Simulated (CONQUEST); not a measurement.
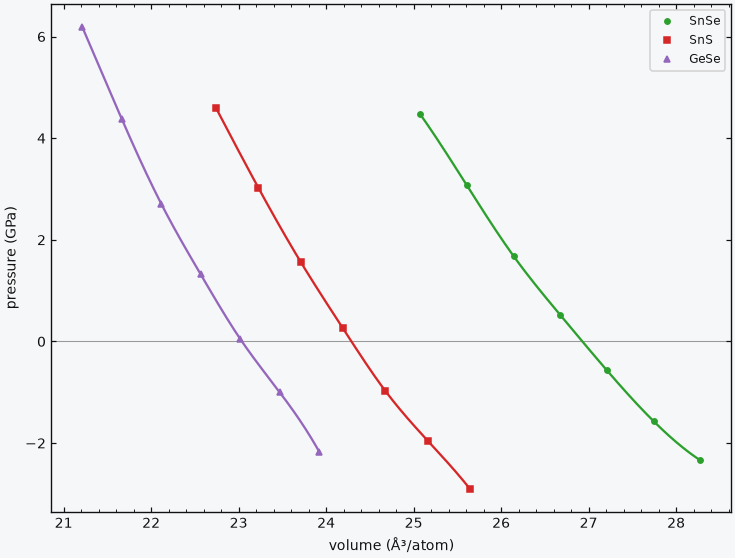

The picture above shows the pressure against volume, with one curve for each compound, for GeSe, SnS and SnSe (all in space group Pnma (No. 62)).

How it was computed, with CONQUEST 1.3: DFT in numerical atomic orbitals with pseudopotentials, no spin polarisation; energies at scaled volumes of the given cell, shape and fractions fixed, counted from the fit's minimum, third-order Birch-Murnaghan fit. Level: PBEsol.

- occupations: Fermi–Dirac
- smearing width: 0.05 eV
- potentials: PseudoDojo NC PBEsol

Settings that differ: SnSe: k mesh 6×6×3; SnS: k mesh 7×6×3; GeSe: k mesh 7×6×3.

Order the curves by fitted equilibrium volume, smallest first.

Answer. GeSe 23.043, SnS 24.283, SnSe 26.923 Å³/atom.

Order the curves by fitted bulk modulus, smallest first.

Answer. SnSe 54.8, GeSe 59.3, SnS 60.7 GPa.

For SnSe: read off the course of the pressure.

Answer. It falls from 4.47 GPa at volume 25.08 Å³/atom to −2.34 GPa at 28.28 Å³/atom, and changes sign near 26.93 Å³/atom.

For SnS: how does the pressure vary with volume?

Answer. It falls from 4.60 GPa at volume 22.74 Å³/atom to −2.90 GPa at 25.64 Å³/atom, and changes sign near 24.29 Å³/atom.

Note: the atomic fractions, and in a volume scan the shape, are frozen while scaling, which makes layered, chain and framework solids too stiff.

Cost: 3 timed runs behind this (PBEsol equation of state) took 8.5 to 10 min of wall time each, on one thread of Intel Xeon 6975P-C (Granite Rapids) or Intel Xeon Platinum 8375C (Ice Lake). The hosts were shared with other jobs.
